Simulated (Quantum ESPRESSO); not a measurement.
**Geometry relaxation, with input and output: Ti3Ni (part 1 of 2)**

- system: Ti3Ni (Cmmm, 4 atoms in the cell)
- method: Kohn-Sham DFT of a periodic cell, PBEsol, GBRV 1.5 PBEsol, spin-polarised (Quantum ESPRESSO 7.5)

The structure derives from a Materials Project entry.

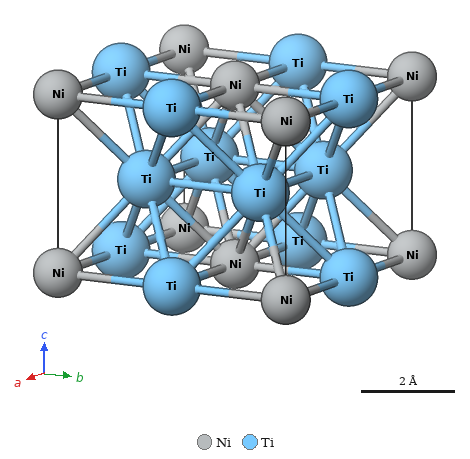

Fig. 1: The structure as given in the input (ball-and-stick view of the cell 2 times as large as that of the calculation, set on its symmetry axes, seen at an oblique angle). An atom can appear more than once, as a periodic image. Near neighbours in the periodic cell (some may lie outside the picture): Ni has 12 Ti at 2.73 to 2.84 Å; Ti has 4 Ni at 2.73 to 2.84 Å and 8 Ti at 2.73 to 2.84 Å.

Input file:
```
&CONTROL
  calculation = 'relax'
  prefix = 'pwscf'
  outdir = './tmp'
  pseudo_dir = './pseudo'
  tprnfor = .true.
  tstress = .true.
  disk_io = 'low'
  nstep = 40
  forc_conv_thr = 0.0004
  etot_conv_thr = 1d-05
/
&SYSTEM
  ibrav = 0
  nat = 4
  ntyp = 2
  ecutwfc = 45
  ecutrho = 360
  nbnd = 40
  occupations = 'smearing'
  smearing = 'fd'
  degauss = 0.00367493
  nspin = 2
  starting_magnetization(1) = 0.0556
  starting_magnetization(2) = 0.0833
/
&ELECTRONS
  conv_thr = 8d-10
  electron_maxstep = 120
  mixing_beta = 0.3
/
&IONS
  ion_dynamics = 'bfgs'
/
ATOMIC_SPECIES
Ni    58.6934 ni_pbesol_v1.4.uspp.F.UPF
Ti    47.8670 ti_pbesol_v1.4.uspp.F.UPF
CELL_PARAMETERS bohr
   7.4364030025    0.1487280600    0.0000000000
   0.1487280600    7.4364030025    0.0000000000
   0.0000000000    0.0000000000    7.4364030025
ATOMIC_POSITIONS bohr
Ni     0.0000000000    0.0000000000    0.0000000000
Ti     3.7925655313    3.7925655313    0.0000000000
Ti     3.7182015012    0.0743640300    3.7182015012
Ti     0.0743640300    3.7182015012    3.7182015012
K_POINTS automatic
3 3 3 0 0 0
```

Launch command:
```bash
OMP_NUM_THREADS=1 mpirun -n 2 pw.x -nk 2 -in pw.in > pw.out
```

Log:
```
This program is part of the open-source Quantum ESPRESSO suite
     for quantum simulation of materials; please cite
         "P. Giannozzi et al., J. Phys.:Condens. Matter 21 395502 (2009);
         "P. Giannozzi et al., J. Phys.:Condens. Matter 29 465901 (2017);
         "P. Giannozzi et al., J. Chem. Phys. 152 154105 (2020);
          URL
     in publications or presentations arising from this work. More details at

     Message from routine setup:
     using ibrav=0 with symmetry is DISCOURAGED, use correct ibrav instead

     K-points division:     npool     =       2
     Subspace diagonalization in iterative solution of the eigenvalue problem:
     a serial algorithm will be used

     G-vector sticks info
     --------------------
     sticks:   dense  smooth     PW     G-vecs:    dense   smooth      PW
     Sum        1591     781    231                47455    16771    2595

     Using Slab Decomposition

     bravais-lattice index     =            0
     lattice parameter (alat)  =       7.4379  a.u.
     unit-cell volume          =     411.0693 (a.u.)^3
     number of atoms/cell      =            4
     number of atomic types    =            2
     number of electrons       =        54.00
     number of Kohn-Sham states=           40
     kinetic-energy cutoff     =      45.0000  Ry
     charge density cutoff     =     360.0000  Ry
     scf convergence threshold =      8.0E-10
     mixing beta               =       0.3000
     number of iterations used =            8  plain     mixing
     energy convergence thresh.=      1.0E-05
     force convergence thresh. =      4.0E-04
     Exchange-correlation= SLA  PW   PSX  PSC
                           (   1   4  10   8   0   0   0)
     nstep                     =           40

     celldm(1)=   7.437890  celldm(2)=   0.000000  celldm(3)=   0.000000
     celldm(4)=   0.000000  celldm(5)=   0.000000  celldm(6)=   0.000000

     crystal axes: (cart. coord. in units of alat)
               a(1) = (   0.999800   0.019996   0.000000 )
               a(2) = (   0.019996   0.999800   0.000000 )
               a(3) = (   0.000000   0.000000   0.999800 )

     reciprocal axes: (cart. coord. in units 2 pi/alat)
               b(1) = (  1.000600 -0.020012  0.000000 )
               b(2) = ( -0.020012  1.000600  0.000000 )
               b(3) = (  0.000000  0.000000  1.000200 )

     PseudoPot. # 1 for Ni read from file:
     ni_pbesol_v1.4.uspp.F.UPF
     Pseudo is Ultrasoft + core correction, Zval = 18.0
     Generated by new atomic code, or converted to UPF format
     Using radial grid of  865 points,  6 beta functions with:
                l(1) =   0
                l(2) =   0
                l(3) =   1
                l(4) =   1
                l(5) =   2
                l(6) =   2
     Q(r) pseudized with 10 coefficients,  rinner =    0.980   0.980   0.980
                                                       0.980   0.980

     PseudoPot. # 2 for Ti read from file:
     ti_pbesol_v1.4.uspp.F.UPF
     Pseudo is Ultrasoft + core correction, Zval = 12.0
     Generated by new atomic code, or converted to UPF format
     Using radial grid of  851 points,  6 beta functions with:
                l(1) =   0
                l(2) =   0
                l(3) =   1
                l(4) =   1
                l(5) =   2
                l(6) =   2
     Q(r) pseudized with  6 coefficients,  rinner =    1.000   1.000   1.000
                                                       1.000   1.000

     atomic species   valence    mass     pseudopotential
     Ni               18.00    58.69340     Ni( 1.00)
     Ti               12.00    47.86700     Ti( 1.00)

     Starting magnetic structure
     atomic species   magnetization
     Ni              0.056
     Ti              0.083

      8 Sym. Ops., with inversion, found

   Cartesian axes

     site n.     atom                  positions (alat units)
         1        Ni     tau(   1) = (   0.0000000   0.0000000   0.0000000  )
         2        Ti     tau(   2) = (   0.5098980   0.5098980   0.0000000  )
         3        Ti     tau(   3) = (   0.4999000   0.0099980   0.4999000  )
         4        Ti     tau(   4) = (   0.0099980   0.4999000   0.4999000  )

     number of k points=     8  Fermi-Dirac smearing, width (Ry)=  0.0037
                       cart. coord. in units 2pi/alat
        k(    1) = (   0.0000000   0.0000000   0.0000000), wk =   0.0370370
        k(    2) = (   0.0000000   0.0000000   0.3334000), wk =   0.0740741
        k(    3) = (  -0.0066707   0.3335334   0.0000000), wk =   0.1481481
        k(    4) = (  -0.0066707   0.3335334   0.3334000), wk =   0.2962963
        k(    5) = (   0.3268627   0.3268627   0.0000000), wk =   0.0740741
        k(    6) = (   0.3268627   0.3268627   0.3334000), wk =   0.1481481
        k(    7) = (   0.3402041  -0.3402041   0.0000000), wk =   0.0740741
        k(    8) = (   0.3402041  -0.3402041   0.3334000), wk =   0.1481481

     Dense  grid:    47455 G-vectors     FFT dimensions: (  45,  45,  45)

     Smooth grid:    16771 G-vectors     FFT dimensions: (  32,  32,  32)

     Check: negative core charge=   -0.000016
     Generating pointlists ...
     new r_m :   0.2858 (alat units)  2.1257 (a.u.) for type    1
     new r_m :   0.2858 (alat units)  2.1257 (a.u.) for type    2

     Initial potential from superposition of free atoms

     starting charge      48.9999, renormalised to      54.0000

     negative rho (up, down):  2.513E-03 2.127E-03
     Starting wfcs are   43 randomized atomic wfcs

     Self-consistent Calculation

     iteration #  1     ecut=    45.00 Ry     beta= 0.30
     Davidson diagonalization with overlap
     ethr =  1.00E-02,  avg # of iterations =  6.3

     negative rho (up, down):  1.699E-03 1.712E-03

     total energy              =    -681.81297726 Ry
     estimated scf accuracy    <      65.00276178 Ry

     total magnetization       =     0.65 Bohr mag/cell
     absolute magnetization    =     0.69 Bohr mag/cell

     iteration #  2     ecut=    45.00 Ry     beta= 0.30
     Davidson diagonalization with overlap
     ethr =  1.00E-02,  avg # of iterations =  3.6

     negative rho (up, down):  2.178E-03 2.210E-03

     total energy              =    -700.05878779 Ry
     estimated scf accuracy    <      33.69229710 Ry

     total magnetization       =     0.62 Bohr mag/cell
     absolute magnetization    =     0.63 Bohr mag/cell

     iteration #  3     ecut=    45.00 Ry     beta= 0.30
     Davidson diagonalization with overlap
     ethr =  1.00E-02,  avg # of iterations =  2.4

     negative rho (up, down):  2.256E-03 2.637E-03

     total energy              =    -698.36934675 Ry
     estimated scf accuracy    <       7.36471531 Ry

     total magnetization       =     1.05 Bohr mag/cell
     absolute magnetization    =     1.07 Bohr mag/cell

     iteration #  4     ecut=    45.00 Ry     beta= 0.30
     Davidson diagonalization with overlap
     ethr =  1.00E-02,  avg # of iterations =  2.6

     negative rho (up, down):  1.539E-03 2.016E-03

     total energy              =    -696.00555423 Ry
     estimated scf accuracy    <      54.08673057 Ry

     total magnetization       =     0.94 Bohr mag/cell
     absolute magnetization    =     0.95 Bohr mag/cell

     iteration #  5     ecut=    45.00 Ry     beta= 0.30
     Davidson diagonalization with overlap
     ethr =  1.00E-02,  avg # of iterations =  2.6

     negative rho (up, down):  9.015E-04 1.746E-03

     total energy              =    -700.66413914 Ry
     estimated scf accuracy    <       2.72169837 Ry

     total magnetization       =     1.19 Bohr mag/cell
     absolute magnetization    =     1.19 Bohr mag/cell

     iteration #  6     ecut=    45.00 Ry     beta= 0.30
     Davidson diagonalization with overlap
     ethr =  5.04E-03,  avg # of iterations =  1.0

     negative rho (up, down):  5.557E-04 1.609E-03

     total energy              =    -700.57098796 Ry
     estimated scf accuracy    <       1.34715155 Ry

     total magnetization       =     1.20 Bohr mag/cell
     absolute magnetization    =     1.20 Bohr mag/cell

     iteration #  7     ecut=    45.00 Ry     beta= 0.30
     Davidson diagonalization with overlap
     ethr =  2.49E-03,  avg # of iterations =  1.0

     negative rho (up, down):  1.671E-04 1.459E-03

     total energy              =    -700.52275476 Ry
     estimated scf accuracy    <       0.48881444 Ry

     total magnetization       =     1.20 Bohr mag/cell
     absolute magnetization    =     1.20 Bohr mag/cell

     iteration #  8     ecut=    45.00 Ry     beta= 0.30
     Davidson diagonalization with overlap
     ethr =  9.05E-04,  avg # of iterations =  1.0

     negative rho (up, down):  2.212E-04 1.425E-03

     total energy              =    -700.54577000 Ry
     estimated scf accuracy    <       0.01628342 Ry

     total magnetization       =     0.93 Bohr mag/cell
     absolute magnetization    =     0.93 Bohr mag/cell

     iteration #  9     ecut=    45.00 Ry     beta= 0.30
     Davidson diagonalization with overlap
     ethr =  3.02E-05,  avg # of iterations =  2.3

     negative rho (up, down):  4.162E-04 1.441E-03

     total energy              =    -700.54578592 Ry
     estimated scf accuracy    <       0.00670966 Ry

     total magnetization       =     0.84 Bohr mag/cell
     absolute magnetization    =     0.84 Bohr mag/cell

     iteration # 10     ecut=    45.00 Ry     beta= 0.30
     Davidson diagonalization with overlap
     ethr =  1.24E-05,  avg # of iterations =  3.4

     negative rho (up, down):  5.137E-04 1.415E-03

     total energy              =    -700.54694140 Ry
     estimated scf accuracy    <       0.00314804 Ry

     total magnetization       =     0.79 Bohr mag/cell
     absolute magnetization    =     0.79 Bohr mag/cell

     iteration # 11     ecut=    45.00 Ry     beta= 0.30
     Davidson diagonalization with overlap
     ethr =  5.83E-06,  avg # of iterations =  1.7

     negative rho (up, down):  6.203E-04 1.366E-03

     total energy              =    -700.54662020 Ry
     estimated scf accuracy    <       0.01040605 Ry

     total magnetization       =     0.71 Bohr mag/cell
     absolute magnetization    =     0.71 Bohr mag/cell

     iteration # 12     ecut=    45.00 Ry     beta= 0.30
     Davidson diagonalization with overlap
     ethr =  5.83E-06,  avg # of iterations =  2.0

     negative rho (up, down):  6.637E-04 1.328E-03

     total energy              =    -700.54699029 Ry
     estimated scf accuracy    <       0.00229761 Ry

     total magnetization       =     0.62 Bohr mag/cell
     absolute magnetization    =     0.62 Bohr mag/cell

     iteration # 13     ecut=    45.00 Ry     beta= 0.30
     Davidson diagonalization with overlap
     ethr =  4.25E-06,  avg # of iterations =  1.9

     negative rho (up, down):  6.990E-04 1.286E-03

     total energy              =    -700.54688511 Ry
     estimated scf accuracy    <       0.00206536 Ry

     total magnetization       =     0.56 Bohr mag/cell
     absolute magnetization    =     0.56 Bohr mag/cell

     iteration # 14     ecut=    45.00 Ry     beta= 0.30
     Davidson diagonalization with overlap
     ethr =  3.82E-06,  avg # of iterations =  1.0

     negative rho (up, down):  8.533E-04 1.115E-03

     total energy              =    -700.54675250 Ry
     estimated scf accuracy    <       0.00016446 Ry

     total magnetization       =     0.51 Bohr mag/cell
     absolute magnetization    =     0.51 Bohr mag/cell

     iteration # 15     ecut=    45.00 Ry     beta= 0.30
     Davidson diagonalization with overlap
     ethr =  3.05E-07,  avg # of iterations =  2.9

     negative rho (up, down):  8.504E-04 1.112E-03

     total energy              =    -700.54715455 Ry
     estimated scf accuracy    <       0.00001532 Ry

     total magnetization       =     0.25 Bohr mag/cell
     absolute magnetization    =     0.25 Bohr mag/cell

     iteration # 16     ecut=    45.00 Ry     beta= 0.30
     Davidson diagonalization with overlap
     ethr =  2.84E-08,  avg # of iterations =  1.4

     negative rho (up, down):  8.825E-04 1.076E-03

     total energy              =    -700.54715500 Ry
     estimated scf accuracy    <       0.00001427 Ry

     total magnetization       =     0.24 Bohr mag/cell
     absolute magnetization    =     0.24 Bohr mag/cell

     iteration # 17     ecut=    45.00 Ry     beta= 0.30
     Davidson diagonalization with overlap
     ethr =  2.64E-08,  avg # of iterations =  2.0

     negative rho (up, down):  9.331E-04 1.043E-03

     total energy              =    -700.54716917 Ry
     estimated scf accuracy    <       0.00000589 Ry

     total magnetization       =     0.18 Bohr mag/cell
     absolute magnetization    =     0.18 Bohr mag/cell

     iteration # 18     ecut=    45.00 Ry     beta= 0.30
     Davidson diagonalization with overlap
     ethr =  1.09E-08,  avg # of iterations =  2.0

     negative rho (up, down):  9.472E-04 1.032E-03

     total energy              =    -700.54719531 Ry
     estimated scf accuracy    <       0.00000917 Ry

     total magnetization       =     0.11 Bohr mag/cell
     absolute magnetization    =     0.11 Bohr mag/cell

     iteration # 19     ecut=    45.00 Ry     beta= 0.30
     Davidson diagonalization with overlap
     ethr =  1.09E-08,  avg # of iterations =  2.0

     negative rho (up, down):  9.708E-04 1.005E-03

     total energy              =    -700.54719064 Ry
     estimated scf accuracy    <       0.00000165 Ry

     total magnetization       =     0.09 Bohr mag/cell
     absolute magnetization    =     0.09 Bohr mag/cell

     iteration # 20     ecut=    45.00 Ry     beta= 0.30
     Davidson diagonalization with overlap
     ethr =  3.05E-09,  avg # of iterations =  2.3

     negative rho (up, down):  9.897E-04 9.833E-04

     total energy              =    -700.54719519 Ry
     estimated scf accuracy    <       0.00000062 Ry
```

Cost: the PBEsol relaxation behind this (4 atoms in its input) took 41 s (wall time) on 2 MPI ranks of Intel Xeon at 2.7 GHz. The host was shared, so the time is rough.
